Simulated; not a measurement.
**PbS: 8 runs along one coordinate**

System: PbS (I4mm, 2 atoms in the cell).
Method: DFT r2SCAN, scalar-relativistic, plane waves, PAW, no spin polarisation.

The 8 runs differ only in the geometry, by a shift of atoms along one path in a fixed cell. The shift s is measured from run 5: S2 moves along the Cartesian direction (0.00, 0.00, 1.00). The structure derives from an entry of the Crystallography Open Database.

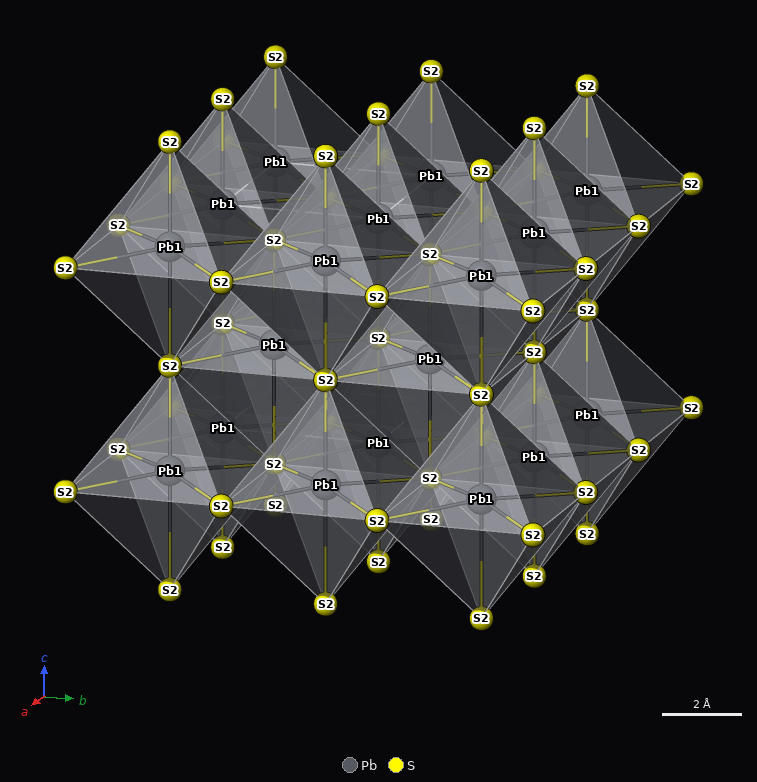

Figure 1. The structure of run 5 (polyhedral view of the cell 2 times as large as that of the calculation, set on its symmetry axes, repeated 2 × 2 × 1, seen slightly off an axis; polyhedra are completed across the faces of the cell; atoms are numbered from 1 in the order of the input). An atom can appear more than once, as a periodic image.

**Input of run 5**
```yaml
crystal:
  lattice:
    - [0.0, 2.965, 2.965]
    - [2.965, 0.0, 2.965]
    - [2.965, 2.965, 0.0]
  atoms:
    - { symbol: Pb, position: [0.0, 0.0, 0.0] }
    - { symbol: S, position: [0.531618887, 0.531618887, 0.468381113] }
basis:
  ecutwfc: 500
kpoints:
  mp_grid: { grid: [8, 8, 8] }
hamiltonian:
  xc: r2scan
scf:
  occupations: { method: gaussian, width: 0.05 }
output:
  forces: true
  stress: true
  eigenvalues: true
```

Command:
```bash
dft run input.yaml --threads 1 --pin off --max-ram 2560MiB --backend cpu --events-out ev --progress --plain --runs-dir out
```

Run 2 differs from it as follows:
```diff
-    - { symbol: S, position: [0.531618887, 0.531618887, 0.468381113] }
+    - { symbol: S, position: [0.457841484, 0.457841484, 0.542158516] }
```

**Results, with one run withheld**

| run | shift s of S2 (Å) | free energy per atom, from the lowest run given (meV) | pressure (GPa) | gap on the mesh (eV) | force along the path (eV/Å) |
| --- | --- | --- | --- | --- | --- |
| 1 | −0.6875 | 123.70 | 6.15 | 1.69 | 1.759 |
| 2 | −0.4375 | ? | ? | ? | ? |
| 3 | −0.1250 | 0.00 | 1.42 | 0.64 | −0.027 |
| 4 | −0.0625 | 1.49 | 1.60 | 0.72 | −0.074 |
| 5 | 0.0000 | 5.05 | 1.91 | 0.85 | −0.162 |
| 6 | 0.1250 | 24.87 | 3.00 | 1.16 | −0.520 |
| 7 | 0.1875 | 45.60 | 3.82 | 1.33 | −0.823 |
| 8 | 0.2500 | 77.36 | 4.85 | 1.51 | −1.229 |

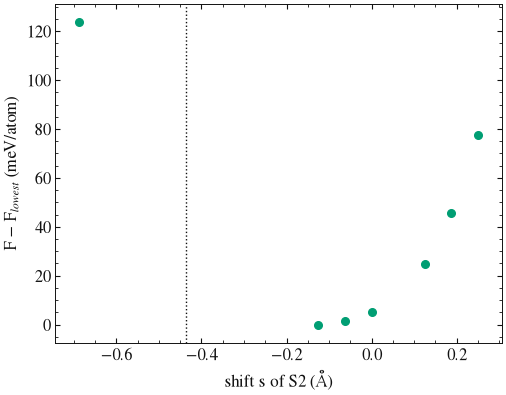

Figure 2. Free energy per atom of the runs given; the dotted line marks run 2.

What should run 2 give?

A cubic polynomial in the coordinate, fitted to the 7 runs given, misses them by at most 1.95 meV per atom. With x = s + 0.0446, it reads F = 0.44109 + 30.324 x + 634.83 x² + 450.35 x³ (meV per atom). At run 2 it gives 59.21 meV per atom, and the run itself gives 12.17. The slope of the fit gives a force −dF/ds of 0.520 eV/Å along the path (summed over the atoms that move), and the printed forces give 0.305 eV/Å. The fit has its minimum at s = −0.0691 Å. The fit misses that run by 47.04 meV per atom. The gap on the mesh lies between 0.64 eV (run 3) and 1.69 eV (run 1); run 2 has 1.00 eV. These are gaps of this functional on this mesh, which can miss the band edges; they aren't the measured gap.

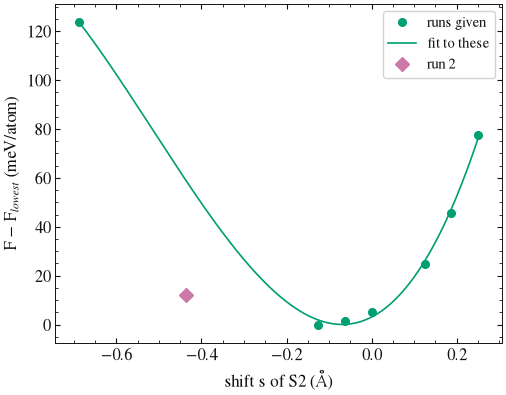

Figure 3. The fit and the withheld run.

**Output, shortened to warnings, some set-up lines, iterations and results (run 2)**
```
Basis set: ecut = 500 eV, 1363 PW (Γ), exchange–correlation on 128×128×128 points (64 copies of the dense FFT grid, shifted against one another)
Symmetry: 8 space group operations
k-points: 59 of 512 (time reversal used)
Initial density: superposition of atomic densities (neutral atoms: chi_scale 0, normalization atom), corrected by the library's trained network
[...]
SCF iter   1: F=—  HF=-12827.965562 eV  |F-HF|=—  |Δ(HF+E_count)|=         —  Δρ=6.19e-3  dr2=1.35e-2  dr2_τ=3.49e-3  ethr=1.77e-3  ⟨swp⟩=6.3  Hψ=5208  notcnv=0
SCF iter   2: F=—  HF=-12827.972482 eV  |F-HF|=—  |Δ(HF+E_count)|=   6.92e-3  Δρ=2.07e-3  dr2=2.09e-3  dr2_τ=1.26e-4  ethr=6.74e-5  ⟨swp⟩=2.0  Hψ=2124  notcnv=0
SCF iter   3: F=—  HF=-12827.972477 eV  |F-HF|=—  |Δ(HF+E_count)|=   4.87e-6  Δρ=9.40e-4  dr2=3.37e-4  dr2_τ=2.43e-5  ethr=1.05e-5  ⟨swp⟩=2.2  Hψ=1042  notcnv=0
SCF iter   4: F=—  HF=-12827.972453 eV  |F-HF|=—  |Δ(HF+E_count)|=   2.39e-5  Δρ=2.76e-4  dr2=3.83e-5  dr2_τ=3.79e-6  ethr=1.69e-6  ⟨swp⟩=2.6  Hψ=1252  notcnv=0
SCF iter   5: F=—  HF=-12827.972455 eV  |F-HF|=—  |Δ(HF+E_count)|=   2.43e-6  Δρ=5.34e-5  dr2=7.13e-7  dr2_τ=5.94e-8  ethr=1.91e-7  ⟨swp⟩=2.2  Hψ=1089  notcnv=0
SCF iter   6: F=—  HF=-12827.972456 eV  |F-HF|=—  |Δ(HF+E_count)|=   2.98e-7  Δρ=2.00e-5  dr2=1.57e-7  dr2_τ=7.37e-9  ethr=5.00e-10  ⟨swp⟩=7.0  Hψ=4528  notcnv=0
SCF iter   7: F=-12827.972456 eV  HF=-12827.972456 eV  |F-HF|=2.02e-9  |Δ(HF+E_count)|=   2.77e-8  Δρ=2.51e-6  dr2=5.38e-9  dr2_τ=1.75e-10  ethr=5.00e-10  ⟨swp⟩=5.1  Hψ=3119  …
SCF 1 converged in 7 iterations: F = -12827.972456 eV  dr2 = 5.38e-9
SCF converged after 7 iterations
Free energy (F): -12827.972456 eV
Harris-Foulkes:  -12827.972456 eV  (|F-HF|=2.02e-9)
Internal energy: -12827.972456 eV  (E = F + TS)
E sigma→0 (E₀):  -12827.972456 eV
Fermi energy:    8.677859 eV
--- Per-component energies (eV) ---
  E_band       = -66.573146
  E_kinetic    = 393.680414
  E_local      = -1229.098031  (includes V_loc(G=0)·N_el)
  E_nonlocal   = 379.174481
  E_hartree    = 479.560720
  E_xc         = -300.992723
  E_vxc        = -240.547465  (∫ρ·V_xc dr)
  E_paw        = -11040.520065  (= ΣΔE_a)
  E_vpaw       = -343.827746  (= ΣTr[D̂ρ^β])
  E_aug_tail   = 0.000019  (compensation charges beyond the density's cutoff)
  E_vtau       = 14.923730  (kinetic-family band-sum trace: ∫τ·v_τ [+ j·A + Jᵃ·Aᵃ] dr)
  E_ewald      = -1510.633007
  E_core_change = 0.855736  (= ΣΔE_core)
  E_smearing   = -0.000000  (= −TS)
  E_closure    = -0.000000  (closes the sum)
  Σ components = -12827.972456   (vs F -12827.972456, Δ=0.00e0)
--- Forces (eV/Å), atoms counted from 1 ---
  atom   1  Pb     0.00000000    -0.00000000    -0.30521077
  atom   2  S     -0.00000000     0.00000000     0.30521250
  max |Σ_I F_I| component: 1.74e-6 eV/Å
--- Stress (GPa, compression-positive) ---
        1.517050       0.000000       0.000000
        0.000000       1.517050       0.000000
        0.000000       0.000000       4.094265
  P = ⅓ Tr σ = 2.3761 GPa (23.761 kbar)
```

Notes: Spin–orbit coupling is left out, which matters for Pb.

Timing: 8 timed runs behind this (r2SCAN single point; inputs of 2 atoms) took 13 to 14 s of wall time each (median 13 s), on one thread of Arm Neoverse V1. The hosts were shared, so the times are rough. The program was a development build.
